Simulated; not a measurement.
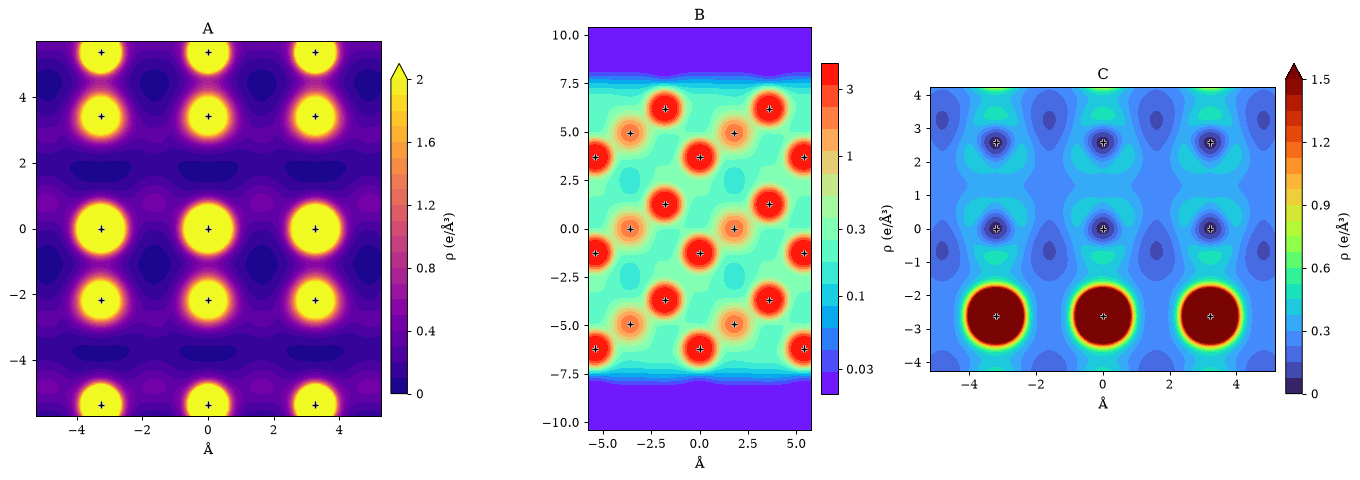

The valence pseudo-density of 3 systems, each on a plane through atoms (crosses mark nuclei in the plane).

Method: DFT r2SCAN, scalar-relativistic, plane waves, PAW.

System 1: Ta2C (slab), the (110) plane of the calculation cell, a cut from vacuum to vacuum. Not relaxed (largest force 0.6 eV/Å).

```cif
data_structure
_symmetry_space_group_name_H-M 'P 1'
_symmetry_Int_Tables_number 1
_cell_length_a 3.1102
_cell_length_b 3.1102
_cell_length_c 27.3910
_cell_angle_alpha 90.000
_cell_angle_beta 90.000
_cell_angle_gamma 120.000
_cell_volume 229.46
loop_
_atom_site_label
_atom_site_type_symbol
_atom_site_fract_x
_atom_site_fract_y
_atom_site_fract_z
_atom_site_occupancy
Ta1 Ta 0.66667 0.33333 0.27381 1
C1 C 0.00000 0.00000 0.31956 1
Ta2 Ta 0.33333 0.66667 0.36532 1
Ta3 Ta 0.66667 0.33333 0.45425 1
C2 C 0.00000 0.00000 0.50000 1
Ta4 Ta 0.33333 0.66667 0.54575 1
Ta5 Ta 0.66667 0.33333 0.63468 1
C3 C 0.00000 0.00000 0.68044 1
Ta6 Ta 0.33333 0.66667 0.72619 1
```

System 2: InGa3N4, the (010) plane of the conventional cell. Space group P3m1; a cell that goes back to a database of computed crystals (as listed there, or changed since), not necessarily the ambient phase.

System 3: Si2W, the (010) plane of the conventional cell. Space group I4/mmm.

```xyz
6
Lattice="3.2113 0.0000 0.0000 0.0000 3.2113 0.0000 0.0000 0.0000 7.8046" Properties=species:S:1:pos:R:3 pbc="T T T"
Si    0.0000    0.0000    2.6131
Si    1.6056    1.6056    6.5154
Si    0.0000    0.0000    5.1915
Si    1.6056    1.6056    1.2892
W     0.0000    0.0000    0.0000
W     1.6056    1.6056    3.9023
```

Which map belongs to which system?

Panel A is system 2, InGa3N4: the plane holds In, Ga and N. Ga–N (1.95 Å): ρ at the midpoint is about 0.78 e/Å³. Panel B is system 1, Ta2C: the plane holds Ta and C. Ta–C (2.19 Å): ρ is about 0.64 e/Å³ halfway. Panel C is system 3, Si2W: the plane holds Si and W. Si–W (2.61 Å): ρ at the midpoint is about 0.42 e/Å³.

Wall time of the runs: r2SCAN single point (2 runs, 8 to 9 atoms), 14 to 98 s each on 2 threads of Intel Xeon 6975P-C (Granite Rapids); r2SCAN cell relaxation (3 atoms), 5.1 min on one thread of Arm Neoverse V1. Launch command of the longest: `dft run input.yaml --threads 1 --pin off --max-ram 2560MiB --backend cpu --events-out ev --progress --plain --runs-dir out`. This isn't a like-for-like benchmark. The hosts were shared with other jobs. The program was a development build.
